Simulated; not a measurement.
**Band-structure calculation, with input and output: Mo2SeS3 (part 1 of 2)**

- system: Mo2SeS3 (P3m1, 6 atoms in the cell)
- method: DFT, r2SCAN+rVV10, plane waves, PAW, no spin polarisation

The structure derives from a Materials Project entry. The geometry comes from this level: r2scan-rvv10.

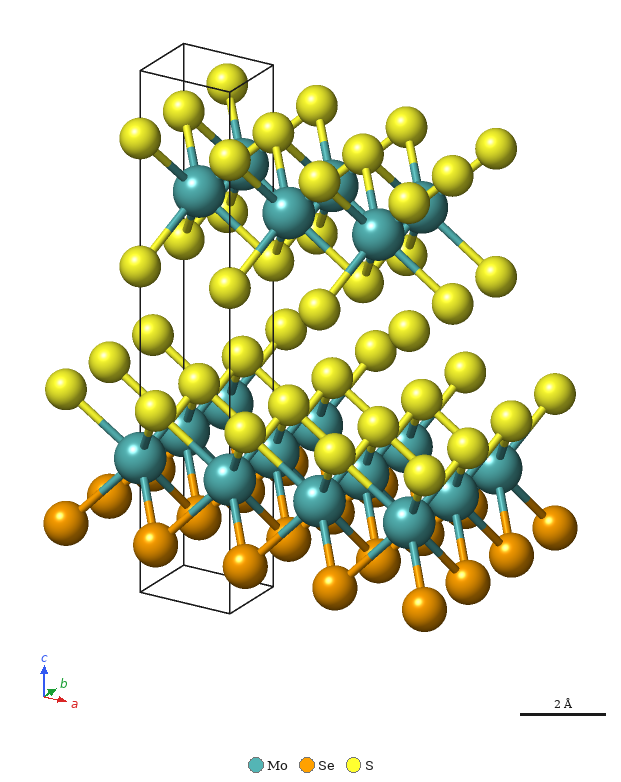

*The structure (ball-and-stick view of the cell of the calculation, repeated 3 × 2 × 1, seen slightly off an axis; bonded neighbours outside the cell are drawn too). An atom can appear more than once, as a periodic image.*

Near neighbours in the periodic cell (some may lie outside the picture): Mo has 6 S at 2.41 Å; Mo has 3 S at 2.40 Å and 3 Se at 2.52 Å; Se has 3 Mo at 2.52 Å; S has 3 Mo at 2.40 to 2.41 Å.

Results in brief:

| quantity | value |
| --- | --- |
| outcome | converged |
| space group (tolerance 0.01 Å) | P3m1 (156) |
| electrons treated | 62 |
| free energy | −18130.3817 eV |
| Fermi energy | 11.398 eV |
| band gap | 0.81 eV |
| pressure | −0.02 GPa |
| largest force (length of the vector) | 0.006 eV/Å |
| hardware | 2 threads of Arm Neoverse V1, 24 GiB of memory available, shared host |
| wall time | 36 s (CPU time 71 s) |
| peak memory | 0.75 GiB |

Input:
```yaml
crystal:
  lattice:
    - [3.2048657389, 0.0, 0.0]
    - [-1.6024328695, 2.7754951456, 0.0]
    - [0.0, 0.0, 12.5979872928]
  atoms:
    - { symbol: Mo, position: [0.3333333333, 0.6666666667, 0.7473816148] }
    - { symbol: Mo, position: [0.0, 0.0, 0.25718825] }
    - { symbol: Se, position: [0.3333333333, 0.6666666667, 0.1219386412] }
    - { symbol: S, position: [0.0, 0.0, 0.8700472079] }
    - { symbol: S, position: [0.0, 0.0, 0.6245949649] }
    - { symbol: S, position: [0.3333333333, 0.6666666667, 0.3788493112] }
kpoints:
  mp_grid: { grid: [12, 12, 2] }
  band_path:
    path:
      - [0.0, 0.0, 0.0]
      - [0.5, 0.0, 0.0]
      - [0.3333333333, 0.3333333333, 0.0]
      - [0.0, 0.0, 0.5]
      - [0.5, 0.0, 0.5]
      - [0.3333333333, 0.3333333333, 0.5]
    npoints: 1
hamiltonian:
  xc: r2scan
  dispersion: rvv10
scf:
  occupations: { method: fermi_dirac, width: 0.03 }
  n_extra_bands: 5
output:
  forces: true
  stress: true
  eigenvalues: true
  write_density: true
  write_potential: true
  elf: true
  volumetric_format: npy
```

Command:
```bash
dft run input.yaml --threads 2 --pin off --max-ram 2211MiB --backend cpu --events-out ev --progress --plain --runs-dir out
```

Output:
```
scf.n_extra_bands = 5 over 31 filled bands (N_el = 62.0): the run solves 36 bands
Engine: dft, aarch64-unknown-linux-gnu
Pseudopotentials: kind: paw
Pseudopotential: Mo, paw, valence charge 14, recommended cutoff 500 eV (meta_gga), Mo.paw
Pseudopotential: Se, paw, valence charge 16, recommended cutoff 500 eV (meta_gga), Se.paw
Pseudopotential: S, paw, valence charge 6, recommended cutoff 500 eV (meta_gga), S.paw
Functional definition: r2SCAN+rVV10
  parameter k0 = 0.174
  parameter k1 = 0.065
  parameter a1 = 4.9479
  exchange = r2scan_x(k0 = k0, k1 = k1, a1 = a1)
  correlation = r2scan_c + rvv10(11.95, 0.0093)
Crystal: 6 atoms, lattice volume = 112.060 Å³
Basis set: ecut = 500 eV, 2835 PW (Γ), exchange–correlation on 108×108×432 points (64 copies of the dense FFT grid, shifted against one another)
Bands: 36, of which v1, the nominal top of the filled ones, is band 31 counted from 1 (30 counted from 0)
Symmetry: 6 space group operations
Space group: P3m1 (ITA 156), of the structure as read, at distance tolerance 4.8e-5 Å
k-points: 38 of 288 (time reversal used)
Non-local potential: Mo, projectors of the file, l = 0: 3, l = 1: 2, l = 2: 2, l = 3: 1
Non-local potential: Se, projectors of the file, l = 0: 2, l = 1: 2, l = 2: 3, l = 3: 1
Non-local potential: S, projectors of the file, l = 0: 2, l = 1: 2, l = 2: 2
PAW form: soft (Blöchl's): semilocal exchange-correlation on the pseudo side does not see the compensation charge
rVV10 density: all electrons in the spheres
PAW frozen core: Mo, regenerated for the run's functional (the file was generated under x = pbe(κ = 0.804, μ = 0.2195149727645171), c = pbe(β = 0.06672455060314922))
PAW frozen core: Se, regenerated for the run's functional (the file was generated under x = pbe(κ = 0.804, μ = 0.2195149727645171), c = pbe(β = 0.06672455060314922))
PAW frozen core: S, regenerated for the run's functional (the file was generated under x = pbe(κ = 0.804, μ = 0.2195149727645171), c = pbe(β = 0.06672455060314922))
PAW one-centre angular grid: Mo, 590 points (default); XC on 160 Gauss nodes
PAW one-centre angular grid: Se, 590 points (default); XC on 160 Gauss nodes
PAW one-centre angular grid: S, 302 points (default); XC on 160 Gauss nodes
Initial density: superposition of atomic densities (neutral atoms: chi_scale 0, normalization atom), corrected by the library's trained network
Initial wavefunctions: pseudopotential atomic-orbital guess
Functional: x = r2scan, c = r2scan + rvv10(b = 11.95, C = 0.0093); τ floored in thin density (d = 2e-4 eV/Å³)
SCF iter   1: F=—  HF=-18130.325248 eV  |F-HF|=—  |Δ(HF+E_count)|=         —  Δρ=1.18e-2  dr2=3.36e-1  dr2_τ=9.30e-2  ethr=1.77e-3  ⟨swp⟩=6.9  Hψ=5545  notcnv=0
preconditioner: auto → Resta (q_TF=auto, 2.472 Å⁻¹)  ε∞=7.9  [insulator: Δε(μ)=0.912 eV  Ē_g=8.008 eV  σ=0.030 eV  W_gap=1.00  n_scr=26 (ndim 8)  ℏωp=21.0 eV  f_vac=0.029  D(μ)=0.00/eV (n_scr^D=0)  ε∞_Penn≈7.9]
SCF iter   2: F=—  HF=-18130.376585 eV  |F-HF|=—  |Δ(HF+E_count)|=   5.13e-2  Δρ=5.21e-3  dr2=2.16e-2  dr2_τ=1.01e-2  ethr=5.42e-4  ⟨swp⟩=2.7  Hψ=2445  notcnv=0  defer=27
SCF iter   3: F=—  HF=-18130.379438 eV  |F-HF|=—  |Δ(HF+E_count)|=   2.85e-3  Δρ=3.06e-3  dr2=7.62e-3  dr2_τ=4.29e-4  ethr=3.49e-5  ⟨swp⟩=2.3  Hψ=1995  notcnv=0  defer=27
SCF iter   4: F=—  HF=-18130.381667 eV  |F-HF|=—  |Δ(HF+E_count)|=   2.23e-3  Δρ=1.43e-3  dr2=3.68e-3  dr2_τ=1.44e-4  ethr=1.23e-5  ⟨swp⟩=2.0  Hψ=1868  notcnv=0  defer=27
SCF iter   5: F=—  HF=-18130.381755 eV  |F-HF|=—  |Δ(HF+E_count)|=   8.77e-5  Δρ=3.30e-4  dr2=3.16e-4  dr2_τ=1.38e-5  ethr=5.94e-6  ⟨swp⟩=2.1  Hψ=1835  notcnv=0  defer=27
SCF iter   6: F=—  HF=-18130.381710 eV  |F-HF|=—  |Δ(HF+E_count)|=   4.47e-5  Δρ=1.61e-4  dr2=1.27e-4  dr2_τ=7.93e-6  ethr=5.10e-7  ⟨swp⟩=2.0  Hψ=1884  notcnv=0  defer=27
SCF iter   7: F=—  HF=-18130.381692 eV  |F-HF|=—  |Δ(HF+E_count)|=   1.80e-5  Δρ=6.07e-5  dr2=1.17e-5  dr2_τ=4.85e-7  ethr=2.05e-7  ⟨swp⟩=2.0  Hψ=1732  notcnv=0  defer=27
SCF iter   8: F=—  HF=-18130.381695 eV  |F-HF|=—  |Δ(HF+E_count)|=   2.80e-6  Δρ=1.93e-5  dr2=1.11e-6  dr2_τ=3.26e-8  ethr=1.88e-8  ⟨swp⟩=2.3  Hψ=2056  notcnv=0  defer=27
SCF iter   9: F=—  HF=-18130.381695 eV  |F-HF|=—  |Δ(HF+E_count)|=   1.21e-8  Δρ=8.05e-6  dr2=2.09e-7  dr2_τ=1.18e-8  ethr=1.78e-9  ⟨swp⟩=2.0  Hψ=2443  notcnv=0  defer=27
SCF iter  10: F=-18130.381695 eV  HF=-18130.381695 eV  |F-HF|=6.75e-9  |Δ(HF+E_count)|=   1.55e-8  Δρ=3.19e-6  dr2=2.17e-8  dr2_τ=1.01e-9  ethr=1.61e-10  ⟨swp⟩=12.8  Hψ=9988  notcnv=0
SCF 1 converged in 10 iterations: F = -18130.381695 eV  dr2 = 2.17e-8
  greatest PAW one-centre occupation: 1.000 electrons in one spin orbital (limit 2), on the Se atom at site 2 (counted from 0), in its partial waves of l = 2
```

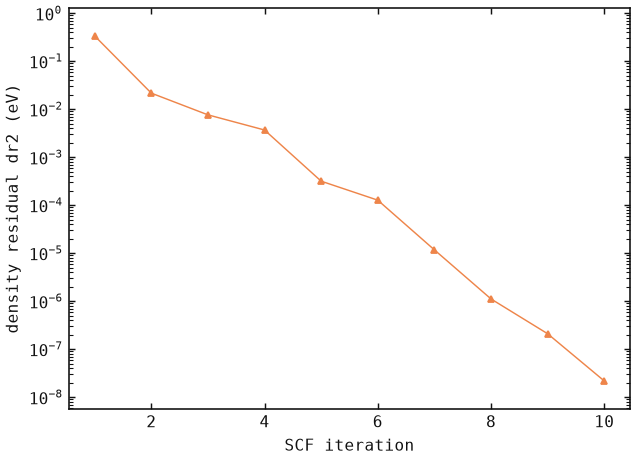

*Convergence of the self-consistent field: density residual dr2 against the SCF iteration.*

The residual falls at every step.

```
NSCF: frozen V_eff on 6 k-points
SCF converged after 10 iterations
Free energy (F): -18130.381695 eV
Harris-Foulkes:  -18130.381695 eV  (|F-HF|=6.75e-9)
Internal energy: -18130.381695 eV  (E = F + TS)
E sigma→0 (E₀):  -18130.381695 eV
Entropy (-TS):   -0.000000 eV (-0.000 meV/atom)
Fermi energy:    11.398350 eV
--- Per-component energies (eV) ---
  E_band       = -713.698542
  E_kinetic    = 1320.907681
  E_local      = -7249.730200  (includes V_loc(G=0)·N_el)
  E_nonlocal   = -226.381425
  E_hartree    = 3194.118068
  E_xc         = -725.972184
  E_vxc        = -902.313638  (∫ρ·V_xc dr)
  E_paw        = -10187.342637  (= ΣΔE_a)
  E_vpaw       = -96.608758  (= ΣTr[D̂ρ^β])
  E_aug_tail   = -0.000193  (compensation charges beyond the density's cutoff)
  E_vtau       = 52.197696  (kinetic-family band-sum trace: ∫τ·v_τ [+ j·A + Jᵃ·Aᵃ] dr)
  E_ewald      = -4253.444329
  E_core_change = -2.536478  (= ΣΔE_core)
  E_smearing   = -0.000000  (= −TS)
  E_closure    = -0.000000  (closes the sum)
  Σ components = -18130.381695   (vs F -18130.381695, Δ=0.00e0)
--- Forces (eV/Å), atoms counted from 1 ---
  atom   1  Mo     0.00000000     0.00000000    -0.00072398
  atom   2  Mo    -0.00000000    -0.00000000     0.00046267
  atom   3  Se    -0.00000000    -0.00000000     0.00370918
  atom   4  S      0.00000000     0.00000000    -0.00601454
  atom   5  S      0.00000000     0.00000000     0.00381510
  atom   6  S      0.00000000    -0.00000000    -0.00126090
  max |Σ_I F_I| component: 1.25e-5 eV/Å
--- Stress (GPa, compression-positive) ---
       -0.014383       0.000000       0.000000
        0.000000      -0.014383       0.000000
        0.000000       0.000000      -0.036923
  P = ⅓ Tr σ = -0.0219 GPa (-0.219 kbar)
--- Band table (eV; the first three rows and the last of 38) ---
  k-point 0: bands = ["-52.6597", "-52.2388", "-37.7166", "-37.7166", "-37.6754", "-37.6754", "-37.6595", "-26.0442", "-25.8605", "-25.8605", "-25.6720", "-25.4338", "-25.4338", "-4.6637", "-4.4113", "-3.3568", "-2.9703", "3.9618", "5.0160", "7.3242", "7.3242", "7.4015", "7.9146", "7.9146", "8.4722", "8.4722", "9.2727", "9.2727", "9.5605", "9.9914", "11.0153", "13.0549", "13.0549", "13.3199", "13.3199", "13.5705"]
  k-point 1: bands = ["-52.6597", "-52.2388", "-37.7166", "-37.7166", "-37.6754", "-37.6754", "-37.6595", "-26.0442", "-25.8605", "-25.8605", "-25.6720", "-25.4338", "-25.4338", "-4.6042", "-4.4988", "-3.1839", "-3.1193", "4.2649", "4.5538", "7.3242", "7.3242", "7.9144", "7.9144", "8.1841", "8.4728", "8.4728", "8.4929", "9.2722", "9.2722", "10.5844", "10.8658", "13.0533", "13.0533", "13.3235", "13.3235", "13.5753"]
  k-point 2: bands = ["-52.6571", "-52.2363", "-37.7166", "-37.7161", "-37.6755", "-37.6754", "-37.6593", "-26.0390", "-25.8861", "-25.8663", "-25.6666", "-25.4593", "-25.4395", "-4.5574", "-4.3049", "-3.3049", "-2.9296", "4.0832", "5.1369", "7.0994", "7.1744", "7.4314", "7.6928", "7.9965", "8.3022", "8.3083", "9.0683", "9.1285", "9.7158", "10.0436", "10.8262", "12.9607", "13.1284", "13.1911", "13.2439", "13.4331"]
  k-point 37: bands = ["-52.6172", "-52.1964", "-37.7129", "-37.7124", "-37.6776", "-37.6767", "-37.6558", "-26.1422", "-26.0966", "-25.9573", "-25.7136", "-25.6698", "-25.5808", "-2.4470", "-2.3064", "-2.1228", "-2.0519", "4.5647", "4.9315", "5.3820", "5.5900", "5.9627", "6.2224", "6.2978", "6.6125", "7.3926", "7.4664", "7.9498", "8.1579", "10.1150", "10.4767", "11.8231", "12.3040", "13.4110", "13.4266", "13.8682"]
```

File bands.tsv:
```
# k_distance	band_0	band_1	band_2	band_3	band_4	band_5	band_6	band_7	band_8	band_9	band_10	band_11	band_12	band_13	band_14	band_15	band_16	band_17	band_18	band_19	band_20	band_21	band_22	band_23	band_24	band_25	band_26	band_27	band_28	band_29	band_30	band_31	band_32	band_33	band_34	band_35
# fermi_ev = 11.398350
# lock_threshold_ev = 1e-6
# [0, 0, 0] at k_distance = 0.000000
# [0.5, 0, 0] at k_distance = 1.131903
# [0.3333333333, 0.3333333333, 0] at k_distance = 1.785408
# [0, 0, 0.5] at k_distance = 3.115995
# [0.5, 0, 0.5] at k_distance = 4.247898
# [0.3333333333, 0.3333333333, 0.5] at k_distance = 4.901403
# levels_relative_to = fermi_ev
# free_energy_ev = -18130.381695
# largest_residual_norms_ev = 1.840e-4 3.065e-4 7.925e-4 7.952e-4 8.818e-4 8.314e-4 6.359e-4 2.645e-4 2.985e-4 3.015e-4 2.669e-4 3.069e-4 3.147e-4 1.050e-3 9.776e-4 8.448e-4 8.781e-4 7.122e-4 6.088e-4 7.453e-4 1.044e-3 1.384e-3 1.224e-3 8.701e-4 6.857e-4 9.860e-4 1.095e-3 8.698e-4 9.786e-4 1.711e-3 1.419e-3 8.792e-4 1.406e-3 1.712e-3 1.117e-3 1.039e-3
0.000000	-64.058001	-63.637186	-49.114920	-49.114920	-49.073727	-49.073727	-49.057843	-37.442517	-37.258878	-37.258878	-37.070374	-36.832102	-36.832102	-16.062030	-15.809656	-14.755171	-14.368700	-7.436583	-6.382331	-4.074170	-4.074170	-3.996859	-3.483733	-3.483733	-2.926128	-2.926128	-2.125632	-2.125632	-1.837845	-1.406956	-0.383074	1.656589	1.656589	1.921515	1.921515	2.172133
1.131903	-64.020246	-63.599520	-49.114903	-49.108090	-49.076047	-49.074548	-49.054414	-37.631023	-37.365322	-37.344705	-37.203251	-36.989229	-36.917409	-14.115106	-13.868251	-13.814775	-13.620550	-7.277153	-6.944224	-6.231082	-6.008309	-5.636288	-4.903560	-4.615722	-4.057109	-3.210947	-2.955420	-2.420905	-1.892360	-1.666294	-1.597925	1.069632	1.454246	1.548155	1.907463	2.656655
```
